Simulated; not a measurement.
**Two runs on GaAs**

System: GaAs (2 atoms in the cell).
Method of run 1: DFT, LDA, plane waves, PAW, no spin polarisation.

The structure derives from a Materials Project entry. Text and figures count atoms from 1; the logs count them from 0 in places.

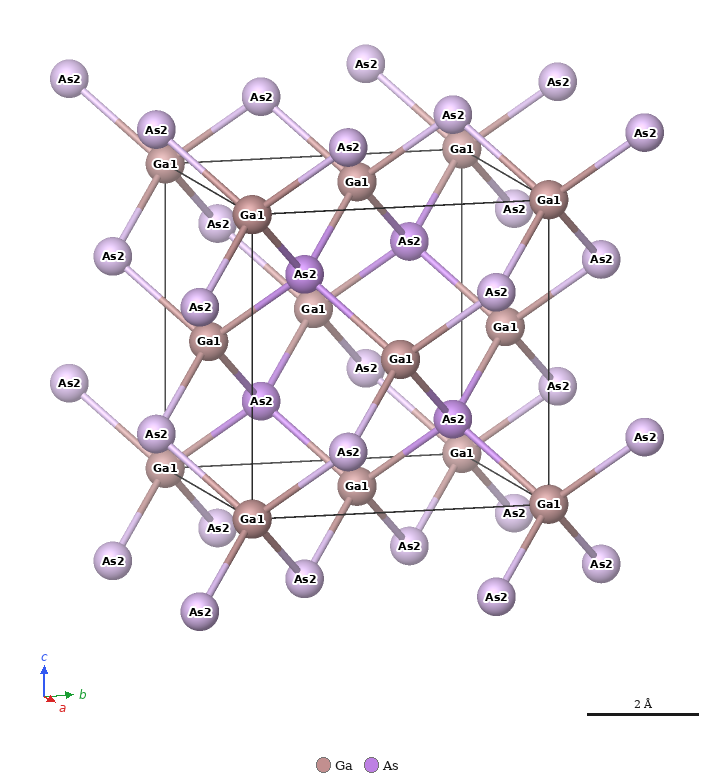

Figure 1. The structure (ball-and-stick view of the cell 4 times as large as that of the calculation, set on its symmetry axes, seen slightly off an axis; neighbours outside the cell are drawn fainter; atoms are numbered from 1 in the order of the input). Near neighbours in the crystal (not all of them lie inside the picture): Ga has 4 As at 2.43 Å; As has 4 Ga at 2.43 Å.

**The input, run 1**
```yaml
crystal:
  lattice:
    - [0.0, 2.801690796, 2.801690796]
    - [2.801690796, 0.0, 2.801690796]
    - [2.801690796, 2.801690796, 0.0]
  atoms:
    - { symbol: Ga, position: [0.0, 0.0, 0.0] }
    - { symbol: As, position: [0.75, 0.75, 0.75] }
basis:
  ecutwfc: "40.4 Ry"
kpoints:
  mp_grid: { grid: [12, 12, 12], shift: [0.5, 0.5, 0.5] }
hamiltonian:
  xc: lda
scf:
  occupations: { method: gaussian, width: 0.02 }
output:
  forces: true
  eigenvalues: true
  stress: true
```

Command:
```bash
dft run input.yaml --threads 4 --pin off --max-ram 8192MiB --backend cpu --events-out ev --progress --plain --runs-dir out
```

Hardware: 4 threads of Intel Xeon @ 2.70GHz, 189 GiB of memory available, shared host.

**Output, shortened to warnings, some set-up lines, iterations and results (run 1)**
```
Warning: crystal.symmetry: narrowed to the stabiliser of the k-point mesh — unitary ops 24 → 6; excluded 18 operations that carry a point of the 12×12×12 mesh (shift [0.5, 0.5, 0.5]) off the mesh (the run samples exactly the mesh kpoints.mp_grid names, as under crystal.symmetry.detect: false, and its converged state has the mesh's symmetry, not the crystal's; ε∞, the Born charges and the force …
Basis set: ecut = 549.6700021689576 eV, 1243 PW (Γ)
Symmetry: 6 space group operations
k-points: 182 of 1728 (time reversal used)
Initial density: superposition of atomic densities (neutral atoms: chi_scale 0, normalization atom), corrected by the library's trained network
[...]
SCF iter   1: F=—  HF=-8481.302767 eV  |F-HF|=—  |Δ(HF+E_count)|=         —  Δρ=5.17e-3  dr2=7.73e-3  ethr=1.77e-3  ⟨swp⟩=6.0  Hψ=15450  notcnv=0
SCF iter   2: F=—  HF=-8481.299847 eV  |F-HF|=—  |Δ(HF+E_count)|=   2.92e-3  Δρ=2.48e-3  dr2=1.03e-3  ethr=2.76e-5  ⟨swp⟩=3.0  Hψ=8005  notcnv=0
SCF iter   3: F=—  HF=-8481.299763 eV  |F-HF|=—  |Δ(HF+E_count)|=   8.46e-5  Δρ=7.05e-4  dr2=1.69e-4  ethr=3.67e-6  ⟨swp⟩=2.0  Hψ=5635  notcnv=0
SCF iter   4: F=—  HF=-8481.299707 eV  |F-HF|=—  |Δ(HF+E_count)|=   5.57e-5  Δρ=2.66e-4  dr2=1.46e-5  ethr=6.02e-7  ⟨swp⟩=2.0  Hψ=4981  notcnv=0
SCF iter   5: F=—  HF=-8481.299703 eV  |F-HF|=—  |Δ(HF+E_count)|=   4.38e-6  Δρ=1.72e-5  dr2=1.04e-7  ethr=5.22e-8  ⟨swp⟩=2.0  Hψ=4702  notcnv=0
SCF iter   6: F=-8481.299703 eV  HF=-8481.299703 eV  |F-HF|=1.45e-8  |Δ(HF+E_count)|=   2.57e-8  Δρ=6.19e-6  dr2=9.35e-9  ethr=3.57e-10  ⟨swp⟩=5.0  Hψ=14207  notcnv=0
SCF 1 converged in 6 iterations: F = -8481.299703 eV  dr2 = 9.35e-9
SCF converged after 6 iterations
Free energy (F): -8481.299703 eV
Harris-Foulkes:  -8481.299703 eV  (|F-HF|=1.45e-8)
Internal energy: -8481.299703 eV  (E = F + TS)
E sigma→0 (E₀):  -8481.299703 eV
Fermi energy:    8.675939 eV
--- Per-component energies (eV) ---
  E_band       = -315.105459
  E_kinetic    = 220.869366
  E_local      = -3887.910194  (includes V_loc(G=0)·N_el)
  E_nonlocal   = -238.305177
  E_hartree    = 1958.385793
  E_xc         = -148.315503
  E_vxc        = -138.897280  (∫ρ·V_xc dr)
  E_paw        = -3666.865313  (= ΣΔE_a)
  E_vpaw       = -187.640367  (= ΣTr[D̂ρ^β])
  E_aug_tail   = -0.000002  (compensation charges beyond the density's cutoff)
  E_ewald      = -2722.962382
  E_core_change = 3.803710  (= ΣΔE_core)
  E_smearing   = -0.000000  (= −TS)
  E_closure    = -0.000000  (closes the sum)
  Σ components = -8481.299703   (vs F -8481.299703, Δ=0.00e0)
--- Forces (eV/Å), atoms counted from 1 ---
  atom   1  Ga     0.00072053     0.00072053     0.00072053
  atom   2  As    -0.00072053    -0.00072053    -0.00072053
  max |Σ_I F_I| component: 5.72e-10 eV/Å
--- Stress (GPa, compression-positive) ---
        0.003298      -0.001305      -0.001305
       -0.001305       0.003298      -0.001305
       -0.001305      -0.001305       0.003298
  P = ⅓ Tr σ = 0.0033 GPa (0.033 kbar)
```

The input of run 2 differs as follows (lines with − go, lines with + come):
```diff
-  ecutwfc: "40.4 Ry"
+  ecutwfc: 420
+  xc_grid: 2
-  mp_grid: { grid: [12, 12, 12], shift: [0.5, 0.5, 0.5] }
+  mp_grid: { grid: [12, 12, 12] }
+  band_path: { path: [VBM, CBM], npoints: 2 }
```

Predict how the results change.

The free energy of run 2 is 1.1 meV per atom higher, the joint effect of these numerical settings. The gap on the mesh goes from 0.94 to 0.49 eV. The number of SCF iterations is the same. The irreducible k-points go from 182 to 72. The plane waves at Γ go from 1243 to 869.

**Output, shortened to warnings, some set-up lines, iterations and results (run 2)**
```
Basis set: ecut = 420 eV, 869 PW (Γ), exchange–correlation on 54×54×54 points (8 copies of the dense FFT grid, shifted against one another)
Symmetry: 24 space group operations
k-points: 72 of 1728 (time reversal used)
Initial density: superposition of atomic densities (neutral atoms: chi_scale 0, normalization atom), corrected by the library's trained network
[...]
SCF iter   1: F=—  HF=-8481.300562 eV  |F-HF|=—  |Δ(HF+E_count)|=         —  Δρ=5.23e-3  dr2=7.73e-3  ethr=1.77e-3  ⟨swp⟩=6.0  Hψ=6131  notcnv=0
SCF iter   2: F=—  HF=-8481.297706 eV  |F-HF|=—  |Δ(HF+E_count)|=   2.86e-3  Δρ=2.55e-3  dr2=1.06e-3  ethr=2.76e-5  ⟨swp⟩=2.5  Hψ=2751  notcnv=0
SCF iter   3: F=—  HF=-8481.297640 eV  |F-HF|=—  |Δ(HF+E_count)|=   6.59e-5  Δρ=6.99e-4  dr2=1.81e-4  ethr=3.78e-6  ⟨swp⟩=2.0  Hψ=2222  notcnv=0
SCF iter   4: F=—  HF=-8481.297567 eV  |F-HF|=—  |Δ(HF+E_count)|=   7.27e-5  Δρ=2.64e-4  dr2=1.35e-5  ethr=6.47e-7  ⟨swp⟩=2.0  Hψ=1956  notcnv=0
SCF iter   5: F=—  HF=-8481.297564 eV  |F-HF|=—  |Δ(HF+E_count)|=   3.80e-6  Δρ=1.51e-5  dr2=1.00e-7  ethr=4.84e-8  ⟨swp⟩=2.1  Hψ=1738  notcnv=0
SCF iter   6: F=-8481.297564 eV  HF=-8481.297564 eV  |F-HF|=4.32e-9  |Δ(HF+E_count)|=  1.27e-10  Δρ=4.55e-6  dr2=4.66e-9  ethr=3.57e-10  ⟨swp⟩=4.9  Hψ=5560  notcnv=0
SCF 1 converged in 6 iterations: F = -8481.297564 eV  dr2 = 4.66e-9
NSCF: frozen V_eff on 16 k-points
NSCF: frozen V_eff on 16 k-points
NSCF: frozen V_eff on 16 k-points
NSCF: frozen V_eff on 9 k-points
NSCF: frozen V_eff on 5 k-points
NSCF: frozen V_eff on 2 k-points
NSCF: frozen V_eff on 2 k-points
NSCF: frozen V_eff on 2 k-points
NSCF: frozen V_eff on 2 k-points
NSCF: frozen V_eff on 2 k-points
NSCF: frozen V_eff on 2 k-points
NSCF: frozen V_eff on 3 k-points
SCF converged after 6 iterations
Free energy (F): -8481.297564 eV
Harris-Foulkes:  -8481.297564 eV  (|F-HF|=4.32e-9)
Internal energy: -8481.297564 eV  (E = F + TS)
E sigma→0 (E₀):  -8481.297564 eV
Fermi energy:    8.481527 eV
--- Per-component energies (eV) ---
  E_band       = -315.033857
  E_kinetic    = 220.937808
  E_local      = -3887.741464  (includes V_loc(G=0)·N_el)
  E_nonlocal   = -238.591659
  E_hartree    = 1958.216212
  E_xc         = -148.328622
  E_vxc        = -138.914653  (∫ρ·V_xc dr)
  E_paw        = -3666.631059  (= ΣΔE_a)
  E_vpaw       = -187.159840  (= ΣTr[D̂ρ^β])
  E_aug_tail   = -0.000107  (compensation charges beyond the density's cutoff)
  E_ewald      = -2722.962382
  E_core_change = 3.803710  (= ΣΔE_core)
  E_smearing   = -0.000000  (= −TS)
  E_closure    = -0.000000  (closes the sum)
  Σ components = -8481.297564   (vs F -8481.297564, Δ=0.00e0)
--- Forces (eV/Å), atoms counted from 1 ---
  atom   1  Ga    -0.00000000    -0.00000000     0.00000000
  atom   2  As     0.00000000     0.00000000     0.00000000
  max |Σ_I F_I| component: 2.04e-16 eV/Å
--- Stress (GPa, compression-positive) ---
       -0.005719      -0.000000      -0.000000
        0.000000      -0.005719       0.000000
        0.000000       0.000000      -0.005719
  P = ⅓ Tr σ = -0.0057 GPa (-0.057 kbar)
```

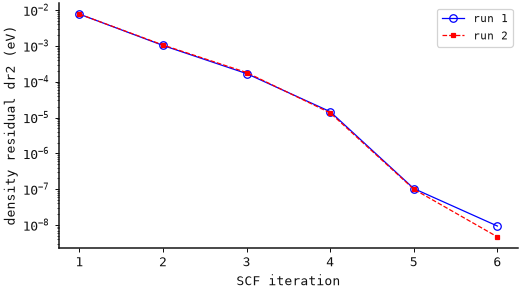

Figure 2. Convergence of the two runs: density residual dr2 against the SCF iteration. Run 1 takes 6 iterations in all, and run 2 takes 6.

**The two runs side by side**

| quantity | run 1 | run 2 |
| --- | --- | --- |
| outcome | converged | converged |
| free energy per atom (eV) | −4240.6499 | −4240.6488 |
| gap on the mesh (eV) | 0.94 | 0.49 |
| pressure (GPa) | 0.00 | −0.01 |
| largest force (eV/Å) | 0.001 | 0.000 |
| SCF iterations | 6 | 6 |
| irreducible k-points | 182 | 72 |
| plane waves at Γ | 1243 | 869 |
| wall time (shared host) | 5.9 s | 4.4 s |

For run 1: Warnings: the k-point mesh lowers the symmetry that the run can use.
